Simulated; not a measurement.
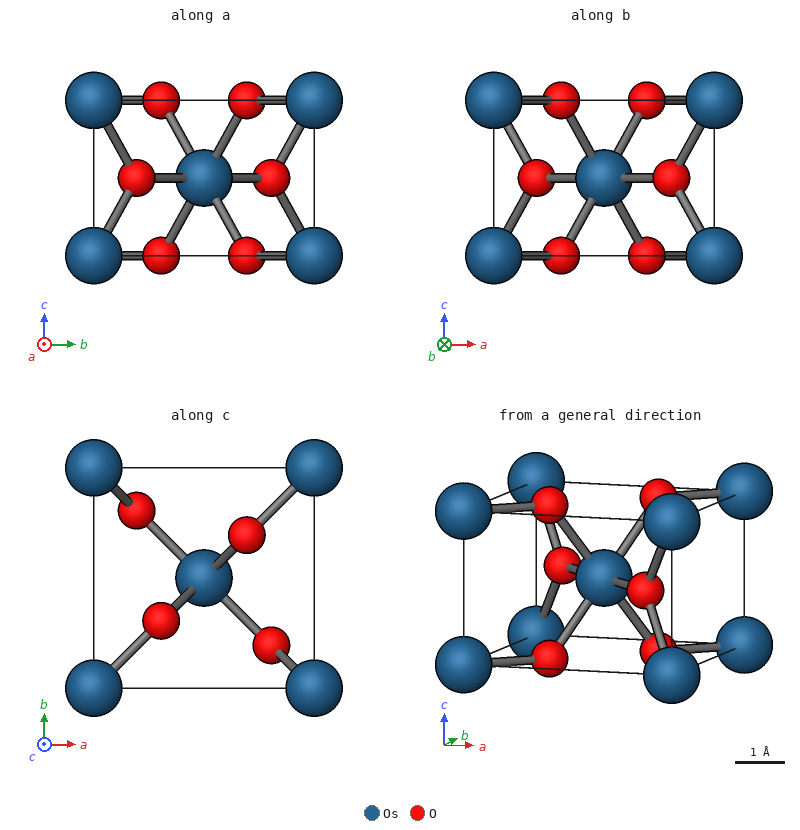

An orthographic ball-and-stick view of the structure, along the a axis, along the b axis, along the c axis and from a general direction. The conventional unit cell is outlined; an atom on or near a face, edge or corner is repeated at each equivalent position.

Bonding distances used: O–Os up to 2.48 Å (cut-off distances).

What composition does the cell have?

OsO₂. The cell holds 2 Os, 4 O, counting shared atoms by their share.

Give the prototype.

Rutile.

Describe the environment of the O atoms.

Each O has three Os at about 2.0 Å.

Which atoms are bonded to Os?

Each Os has six O in a distorted octahedral arrangement at about 2.0 Å.

How far does the bonding extend?

The bonds build a three-dimensional framework.

The structure was taken from a structure as deposited in the Crystallography Open Database. Earlier steps of the study, as a rule a relaxation of our own, may have changed the cell and positions, so they can lie some per cent off the listed ones. A calculation with the program used it as input.

Timing: the run behind this (6 atoms in its input, 2 SCF iterations) needed 33 s of wall time on 4 threads of Arm Neoverse V2, with a peak memory of 0.99 GiB. Command: `dft run input.yaml --threads 4 --pin off --max-ram 7168MiB --backend cpu --events-out ev --progress --plain --runs-dir out`. The host was shared, and the program was a development build.
